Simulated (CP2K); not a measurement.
## A series of single points on Ni

System: Ni (Fm-3m, 1 atom in the cell).
Method: Kohn-Sham DFT of a periodic cell, LDA, GTH-PADE with UZH-TZVP basis (short-range sets on d metals), spin-polarised (CP2K 2026.2).

The 6 runs differ only in the geometry, by an even scaling of the cell at fixed fractional positions. The structure derives from a Materials Project entry.

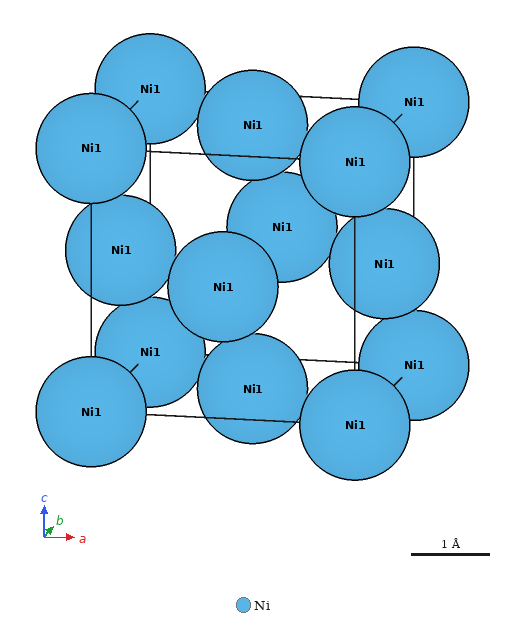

Figure 1. The structure of run 4 (spheres-only view of the cell 4 times as large as that of the calculation, set on its symmetry axes, seen slightly off an axis; atoms are numbered from 1 in the order of the input). An atom can appear more than once, as a periodic image.

## Input of run 4
```
&GLOBAL
  PROJECT ni_eos
  RUN_TYPE ENERGY_FORCE
  PRINT_LEVEL LOW
&END GLOBAL
&FORCE_EVAL
  METHOD QS
  STRESS_TENSOR ANALYTICAL
  &DFT
    BASIS_SET_FILE_NAME BASIS_MOLOPT_UCL
    POTENTIAL_FILE_NAME GTH_POTENTIALS
    UKS T
    MULTIPLICITY 3
    WFN_RESTART_FILE_NAME previous-RESTART.kp
    &MGRID
      CUTOFF 600
      REL_CUTOFF 60
      NGRIDS 4
    &END MGRID
    &QS
      METHOD GPW
      EPS_DEFAULT 1.0E-10
    &END QS
    &KPOINTS
      SCHEME MONKHORST-PACK 13 13 13
      GAMMA_CENTERED T
      SYMMETRY T
      SYMMETRY_BACKEND SPGLIB
    &END KPOINTS
    &SCF
      SCF_GUESS RESTART
      EPS_SCF 1.0E-6
      MAX_SCF 150
      ADDED_MOS 11 13
      CHOLESKY OFF
      EPS_EIGVAL 1.0E-7
      &DIAGONALIZATION ON
        ALGORITHM STANDARD
      &END DIAGONALIZATION
      &MIXING ON
        METHOD PULAY_MIXING
        ALPHA 0.4
        BETA 1.5
        NBUFFER 6
      &END MIXING
      &SMEAR ON
        METHOD FERMI_DIRAC
        ELECTRONIC_TEMPERATURE 1160.45
      &END SMEAR
    &END SCF
    &XC
      &XC_FUNCTIONAL
        &LDA_X
        &END LDA_X
        &LDA_C_PW
        &END LDA_C_PW
      &END XC_FUNCTIONAL
    &END XC
    &PRINT
      &KPOINTS ON
      &END KPOINTS
      &MULLIKEN ON
      &END MULLIKEN
      &MO ON
        ENERGIES T
        OCCUPATION_NUMBERS T
        &EACH
          QS_SCF 0
        &END EACH
        ADD_LAST NUMERIC
      &END MO
    &END PRINT
  &END DFT
  &SUBSYS
    &CELL
      A 2.4735731865 0.0000000000 0.0000000000
      B 1.2367865932 2.1421772176 0.0000000000
      C 1.2367865932 0.7140590726 2.0196640494
      PERIODIC XYZ
    &END CELL
    &COORD
      Ni  0.0000000000 0.0000000000 0.0000000000
    &END COORD
    &KIND Ni
      BASIS_SET TZVP-MOLOPT-SR-GTH-q18
      POTENTIAL GTH-PADE-q18
      MAGNETIZATION 1.0
    &END KIND
    &PRINT
      &ATOMIC_COORDINATES ON
      &END ATOMIC_COORDINATES
      &CELL ON
      &END CELL
      &SYMMETRY ON
      &END SYMMETRY
    &END PRINT
  &END SUBSYS
  &PRINT
    &FORCES ON
    &END FORCES
    &STRESS_TENSOR ON
    &END STRESS_TENSOR
  &END PRINT
&END FORCE_EVAL
```

Command:
```bash
OMP_NUM_THREADS=1 cp2k.psmp -i ni_eos.inp -o ni_eos.out
```

Lattice vectors (Å) and fractional positions of run 4:
```
   2.473573    0.000000    0.000000
   1.236787    2.142177    0.000000
   1.236787    0.714059    2.019664
Ni  0.000000  0.000000  0.000000
```

Run 5 differs from it as follows:
```diff
-      A 2.4735731865 0.0000000000 0.0000000000
-      B 1.2367865932 2.1421772176 0.0000000000
-      C 1.2367865932 0.7140590726 2.0196640494
+      A 2.4896358001 0.0000000000 0.0000000000
+      B 1.2448179000 2.1560878490 0.0000000000
+      C 1.2448179000 0.7186959497 2.0327791185
```

## Results, with one run withheld

```tsv
run	volume per atom (Å³)	free energy per atom, from the lowest run given (meV)	pressure (GPa)
1	9.862	1.04	3.69
2	10.072	0.00	−2.00
3	10.282	5.99	−7.04
4	10.702	35.95	−15.46
5	10.912	?	?
6	11.122	85.42	−22.03
```

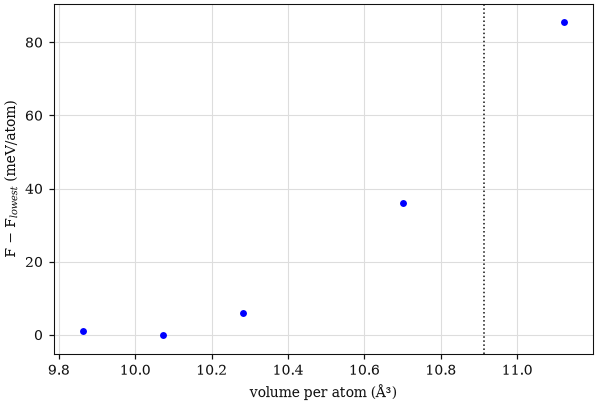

Figure 2. Free energy per atom of the runs given; the dotted line marks run 5.

What should run 5 give?

A cubic polynomial in V^(−2/3) (the Birch–Murnaghan form), fitted to the 5 runs given, misses them by under 0.01 meV per atom. With x = V^(−2/3) − 0.20999 Å⁻², it reads F = 11.674 − 4382.1 x + 3.9027e+05 x² + 8.2099e+05 x³ (meV per atom). At run 5 it gives 58.54 meV per atom, and the run itself gives 58.54. The slope of the fit gives a pressure −dF/dV of −18.94 GPa there, and the run prints −18.95 GPa. The fit has its minimum at 9.996 Å³ per atom, where V d²F/dV² gives 267 GPa: the bulk modulus at this level, since symmetry fixes the shape and the positions.

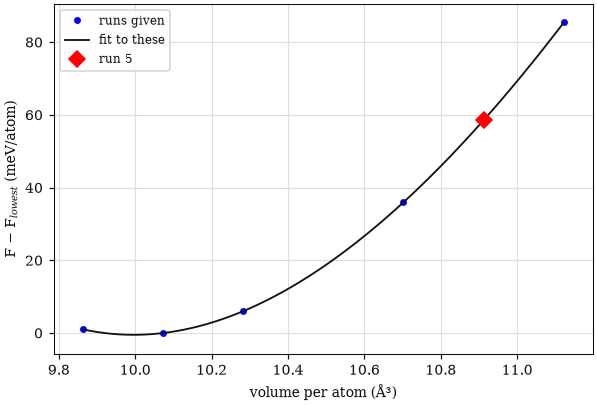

Figure 3. The fit and the withheld run.

## Some lines of the output (run 5)
```
[...]
 CELL| Volume [angstrom^3]:                                            10.911701
 CELL_REF| Volume [angstrom^3]:                                        10.911701
                        Smear method:                                FERMI_DIRAC
  Step     Update method      Time    Convergence         Total energy    Change
  Fermi energy:                                                 0.45475436160636
  Total energy:                                              -169.24298868158499
  Total energy (extrapolated to T->0):                       -169.24202103636259
 MO| E(Fermi):            0.454754 a.u.         12.374495 eV
```

Cost: 6 timed runs behind this (LDA single point) took 2.7 to 3.5 min of wall time each (median 3 min), on one thread of Arm Neoverse V1. The hosts were shared, so the times are rough.
